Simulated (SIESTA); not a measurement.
# Fe$_{2}$O$_{3}$: 7 runs along one coordinate

System: Fe$_{2}$O$_{3}$ (R-3c, 10 atoms in the cell).
Method: Kohn-Sham DFT of a periodic cell, PW91, PseudoDojo 0.4 standard NC, numerical atomic orbitals, spin-polarised (SIESTA 5.4.2).

The 7 runs differ only in the geometry, by an even scaling of the cell at fixed fractional positions. The structure derives from an entry of the Crystallography Open Database.

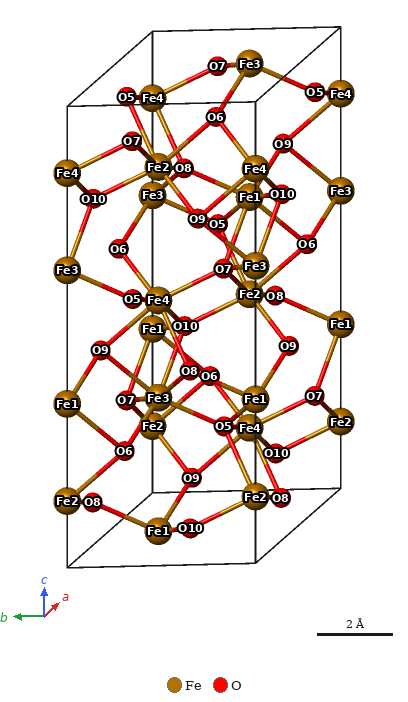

Figure 1. The structure of run 4 (ball-and-stick view of the cell 3 times as large as that of the calculation, set on its symmetry axes, seen at an oblique angle; atoms are numbered from 1 in the order of the input).

**Input of run 4**
```
SystemName                      Hematite
SystemLabel                     Fe2O3
NumberOfSpecies                 2
NumberOfAtoms                   10
%block ChemicalSpeciesLabel
  1  26 Fe
  2   8 O
%endblock ChemicalSpeciesLabel

LatticeConstant                 1.0 Ang
%block LatticeVectors
     2.5190000000     1.4543453281     4.5906666667
    -2.5190000000     1.4543453281     4.5906666667
     0.0000000000    -2.9086906562     4.5906666667
%endblock LatticeVectors
AtomicCoordinatesFormat         Fractional
%block AtomicCoordinatesAndAtomicSpecies
     0.3553000000     0.3553000000     0.3553000000  1  Fe
     0.1447000000     0.1447000000     0.1447000000  1  Fe
     0.6447000000     0.6447000000     0.6447000000  1  Fe
     0.8553000000     0.8553000000     0.8553000000  1  Fe
     0.5559000000     0.2500000000     0.9441000000  2  O
     0.2500000000     0.9441000000     0.5559000000  2  O
     0.9441000000     0.5559000000     0.2500000000  2  O
     0.4441000000     0.7500000000     0.0559000000  2  O
     0.7500000000     0.0559000000     0.4441000000  2  O
     0.0559000000     0.4441000000     0.7500000000  2  O
%endblock AtomicCoordinatesAndAtomicSpecies

%block kgrid.MonkhorstPack
    5   0   0  0.0
    0   5   0  0.0
    0   0   5  0.0
%endblock kgrid.MonkhorstPack
XC.Functional                   GGA
XC.Authors                      PW91
PAO.BasisSize                   DZP
PAO.EnergyShift                 0.002 Ry
Mesh.Cutoff                     800 Ry
Spin                            polarized
%block DM.InitSpin
    1   3.000
    2   3.000
    3   3.000
    4   3.000
    5   0.000
    6   0.000
    7   0.000
    8   0.000
    9   0.000
   10   0.000
%endblock DM.InitSpin
OccupationFunction              FD
ElectronicTemperature           0.05 eV
MaxSCFIterations                200
SCF.MustConverge                false
SCF.Mixer.Method                Pulay
SCF.Mixer.Weight                0.1
SCF.Mixer.History               10
SCF.DM.Tolerance                5.0e-05
SCF.H.Tolerance                 1.0e-03 eV
WriteForces                     true
Charge.Mulliken                 end
BandLinesScale                  ReciprocalLatticeVectors
%block BandLines
    1    0.000000   0.000000   0.000000  \Gamma
   11    0.500000   0.000000   0.000000  L
    9    0.500000   0.233577  -0.233577  B1
    1    0.766423   0.500000   0.233577  B
   10    0.500000   0.500000   0.500000  Z
   10    0.000000   0.000000   0.000000  \Gamma
   14    0.366788   0.000000  -0.366788  X
    1    0.633212   0.366788   0.000000  Q
    5    0.500000   0.500000   0.000000  F
    4    0.633212   0.633212   0.233577  P1
    9    0.500000   0.500000   0.500000  Z
    1    0.500000   0.000000   0.000000  L
    7    0.766423   0.366788   0.366788  P
%endblock BandLines
```

Command:
```bash
siesta Fe2O3.fdf > Fe2O3.out 2>&1
```

Lattice vectors (Å) and fractional positions of run 4:
```
   2.519000    1.454345    4.590667
  -2.519000    1.454345    4.590667
   0.000000   -2.908691    4.590667
Fe  0.355300  0.355300  0.355300
Fe  0.144700  0.144700  0.144700
Fe  0.644700  0.644700  0.644700
Fe  0.855300  0.855300  0.855300
O   0.555900  0.250000  0.944100
O   0.250000  0.944100  0.555900
O   0.944100  0.555900  0.250000
O   0.444100  0.750000  0.055900
O   0.750000  0.055900  0.444100
O   0.055900  0.444100  0.750000
```

Run 2 has the same physical settings and fractional positions; its lattice vectors (Å) are:
```
   2.484955    1.434690    4.528623
  -2.484955    1.434690    4.528623
   0.000000   -2.869379    4.528623
```

**Results, with one run withheld**

```csv
run,volume per atom (Å³),"free energy per atom, from the lowest run given (meV)",pressure (GPa)
1,9.485,19.08,6.49
2,9.687,?,?
3,9.889,4.00,4.06
4,10.091,0.51,1.58
5,10.293,0.00,−0.87
6,10.494,2.61,−3.11
7,10.696,7.64,−4.91
```

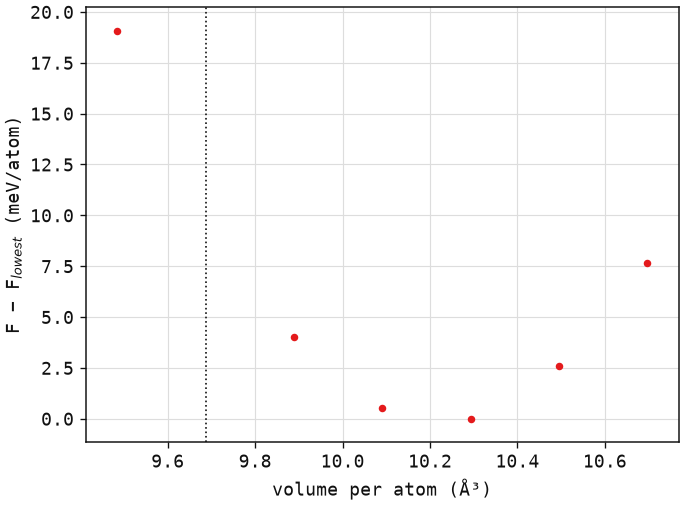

Figure 2. Free energy per atom of the runs given; the dotted line marks run 2.

Fit the runs given and predict run 2.

A cubic polynomial in V^(−2/3) (the Birch–Murnaghan form), fitted to the 6 runs given, misses them by at most 0.15 meV per atom. With x = V^(−2/3) − 0.21339 Å⁻², it reads F = 0.16467 + 407.88 x + 1.7693e+05 x² − 2.1339e+06 x³ (meV per atom). At run 2 it gives 10.12 meV per atom, and the run itself gives 10.65. The slope of the fit gives a pressure −dF/dV of 6.03 GPa there, and the run prints 6.33 GPa. The two needn't agree exactly: the fit is approximate, and the printed stress carries an error of its own. The fit has its minimum at 10.226 Å³ per atom, where V d²F/dV² gives 116 GPa. Cell shape and fractional positions are held, so this is the stiffness under even scaling; the relaxed bulk modulus wasn't computed.

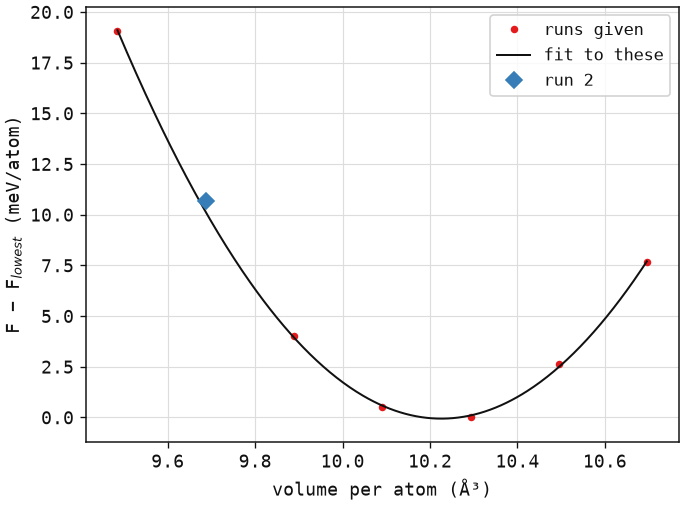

Figure 3. The fit and the withheld run.

**Some lines of the output (run 2)**
```
[...]
outcell: Cell volume (Ang**3)        :     96.8710
stepf: Fermi-Dirac step function
siesta: Etot    =    -16313.013042
siesta: FreeEng =    -16313.091488
        iscf     Eharris(eV)        E_KS(eV)     FreeEng(eV)     dDmax    Ef(eV) dHmax(eV)
siesta: E_KS(eV) =           -16350.4537
siesta: E_KS - E_eggbox =    -16350.4537
siesta: Etot    =    -16350.453712
siesta: FreeEng =    -16350.548258
siesta:         Fermi =      -5.418492
siesta: Cell volume =         96.871037 Ang**3
    Orbital volume contribution        =           6.064341 eV
```

Notes on the run: xc_check: WARNING: Pseudopotential generated with GGA PBE functional. With a small basis of atomic orbitals these values can differ much from converged plane-wave results.

Wall time of the runs with 10 atoms in the input: PW91 band structure, 7 min; PW91 single point (6 runs), 5.7 to 10 min each. They ran on one thread of Arm Neoverse V1. Launch command of the longest: `siesta < Fe2O3.fdf > Fe2O3.out 2>&1`. This isn't a like-for-like benchmark. The hosts were shared with other jobs.
